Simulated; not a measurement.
Single-point calculation, with input and output: WO₂ (part 1 of 2)

- system: WO₂ (P4₂/mnm, 6 atoms in the cell)
- method: DFT PBE+U, scalar-relativistic, plane waves, PAW, Ueff = 1 eV on W atom 1 d; Ueff = 1 eV on W atom 2 d, spin-polarised

The structure derives from an entry of the Crystallography Open Database. It belongs to a series of runs on one base structure; here: random orbitals: random, high filling. Figures and captions count atoms from 1; the log counts them from 0 in places.

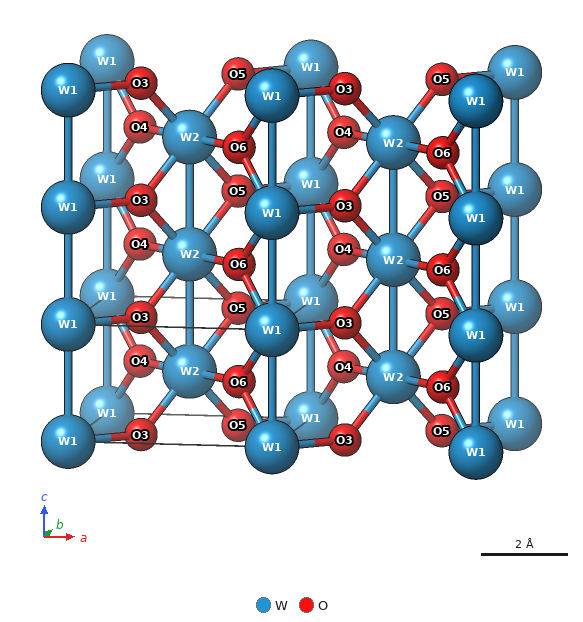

Figure 1. The input geometry (ball-and-stick view of the cell of the calculation, repeated 2 × 1 × 3, seen slightly off an axis; atoms are numbered from 1 in the order of the input). An atom can appear more than once, as a periodic image. Near neighbours in the periodic cell (some may lie outside the picture): W has 6 O at 1.95 to 2.06 Å and 2 W at 2.77 Å; O has 3 W at 1.95 to 2.06 Å.

## Results in brief

```tsv
quantity	value
outcome	converged
space group (tolerance 0.01 Å)	P4₂/mnm (136)
electrons treated	52
free energy	−23037.1476 eV
Fermi energy	15.328 eV
gap on the k-point mesh	none (metallic)
net moment of the cell	0.00 μB
integrated absolute moment	0.69 μB
pressure	21.11 GPa
largest force (length of the vector)	3.553 eV/Å
hardware	4 threads of Arm Neoverse V1, 24 GiB of memory available, shared host
wall time	18 s (CPU time 68 s)
peak memory	0.59 GiB
```

## Remarks

Warnings of the run: the typed occupations were not kept; the occupation matrices lower the symmetry. Spin–orbit coupling is left out, which matters for W. The cell is under a pressure of 21 GPa at this level, so it is not at its equilibrium volume.

## The input
```yaml
crystal:
  lattice:
    - [4.8600002, 0.0, 0.0]
    - [0.0, 4.8600002, 0.0]
    - [0.0, 0.0, 2.77000011]
  atoms:
    - { symbol: W, position: [0.0, 0.0, 0.0], spin: 2.0 }
    - { symbol: W, position: [0.5, 0.5, 0.5], spin: -2.0 }
    - { symbol: O, position: [0.3, 0.3, 0.0] }
    - { symbol: O, position: [0.2, 0.8, 0.5] }
    - { symbol: O, position: [0.7, 0.7, 0.0] }
    - { symbol: O, position: [0.8, 0.2, 0.5] }
basis:
  ecutwfc: 420
  ecutrho_ratio: 4
kpoints:
  mp_grid: { grid: [4, 4, 7] }
hamiltonian:
  xc: pbe
  hubbard:
    sites:
      - { site: 0, l: d, u_eff: 1.0, starting_ns: [{ spin: up, occupation_matrix: s0up }, { spin: down, occupation_matrix: s0down }] }
      - { site: 1, l: d, u_eff: 1.0, starting_ns: [{ spin: up, occupation_matrix: s1up }, { spin: down, occupation_matrix: s1down }] }
    occupation_matrices:
      s0up:
        matrix:
          - [0.1548, -0.19103, 0.09301, -0.23978, 0.08516]
          - [-0.19103, 0.33209, -0.02679, 0.29222, -0.27655]
          - [0.09301, -0.02679, 0.35078, -0.28623, -0.33694]
          - [-0.23978, 0.29222, -0.28623, 0.50123, 0.0278]
          - [0.08516, -0.27655, -0.33694, 0.0278, 0.6611]
      s0down:
        matrix:
          - [0.02, 0.0, 0.0, 0.0, 0.0]
          - [0.0, 0.02, 0.0, 0.0, 0.0]
          - [0.0, 0.0, 0.02, 0.0, 0.0]
          - [0.0, 0.0, 0.0, 0.02, 0.0]
          - [0.0, 0.0, 0.0, 0.0, 0.02]
      s1up:
        matrix:
          - [0.02, 0.0, 0.0, 0.0, 0.0]
          - [0.0, 0.02, 0.0, 0.0, 0.0]
          - [0.0, 0.0, 0.02, 0.0, 0.0]
          - [0.0, 0.0, 0.0, 0.02, 0.0]
          - [0.0, 0.0, 0.0, 0.0, 0.02]
      s1down:
        matrix:
          - [0.17604, 0.22208, 0.21418, -0.12986, 0.1088]
          - [0.22208, 0.3721, 0.32293, -0.02418, 0.23735]
          - [0.21418, 0.32293, 0.32307, -0.09752, 0.1908]
          - [-0.12986, -0.02418, -0.09752, 0.84402, 0.27722]
          - [0.1088, 0.23735, 0.1908, 0.27722, 0.28476]
    ns_hold: { iters: 12 }
scf:
  occupations: { method: gaussian, width: 0.05 }
  lower_state_search: "off"
  max_iter: 150
output:
  forces: true
  stress: true
  eigenvalues: true
  populations: true
  hubbard: { sites: [{ site: 0, l: d }, { site: 1, l: d }] }
  write_density: true
  write_potential: true
  elf: true
  volumetric_format: npy
magnetization:
  spin_polarized: true
```

Command:
```bash
dft run input.yaml --threads 4 --pin off --max-ram 6144MiB --backend cpu --events-out ev --progress --plain --runs-dir out
```

## Output
```
Warning: crystal.symmetry: narrowed to the stabiliser of the occupation matrices — unitary ops 8 → 2, anti-unitary 8 → 0; lowered by the specified shells (site 0, l: d), (site 1, l: d); largest admitted image defect 4.4e-16, smallest excluded 5.1e-1 — at a splitting's scale: the group the occupation matrices' own texture admits
W: projections on atomic orbitals take those of the free atom [Kr 4d10 4f14] 5s2 5p6 5d4 6s2, of charge +0.00 (hamiltonian.pseudopotentials.projection_atoms); the dataset's partial waves leave at most 6.5e-5 of an orbital's norm unspanned inside its sphere
O: projections on atomic orbitals take those of the free atom [He] 2s2 2p4, of charge +0.00 (hamiltonian.pseudopotentials.projection_atoms); the dataset's partial waves leave at most 1.9e-8 of an orbital's norm unspanned inside its sphere
Engine: dft, aarch64-unknown-linux-gnu
Pseudopotentials: kind: paw
Pseudopotential: W, paw, valence charge 14, recommended cutoff 420 eV (normal), W.paw
Pseudopotential: O, paw, valence charge 6, recommended cutoff 420 eV (normal), O.paw
Functional definition: PBE
  parameter kappa = 0.804
  parameter beta = 0.06672455060314922
  exchange = pbe_x(kappa = kappa, mu = beta*pi^2/3)
  correlation = pbe_c(beta = beta)
Crystal: 6 atoms, lattice volume = 65.426 Å³
Basis set: ecut = 420 eV, 1293 PW (Γ), exchange–correlation on 72×72×40 points (8 copies of the dense FFT grid, shifted against one another)
Bands: 34, of which v1, the nominal top of the filled ones, is band 26 counted from 1 (25 counted from 0)
Symmetry: 2 space group operations
k-points: 58 of 112
Non-local potential: W, projectors of the file, l = 0: 3, l = 1: 2, l = 2: 2, l = 3: 1
Non-local potential: O, projectors of the file, l = 0: 2, l = 1: 2, l = 2: 1
PAW form: soft (Blöchl's): semilocal exchange-correlation on the pseudo side does not see the compensation charge
PAW one-centre angular grid: W, 590 points (default); XC on 64 Gauss nodes
PAW one-centre angular grid: O, 110 points (default); XC on 64 Gauss nodes
Initial density: superposition of atomic densities (chi_scale 0.1, normalization cell, long waves kept (reshape's long-wave potential 0.00 eV rms))
Starting moments: Σ|m| = 4 μB on 2 of 6 sites
Initial wavefunctions: pseudopotential atomic-orbital guess
Functional: x = pbe(κ = 0.804, μ = 0.2195149727645171), c = pbe(β = 0.06672455060314922)
```
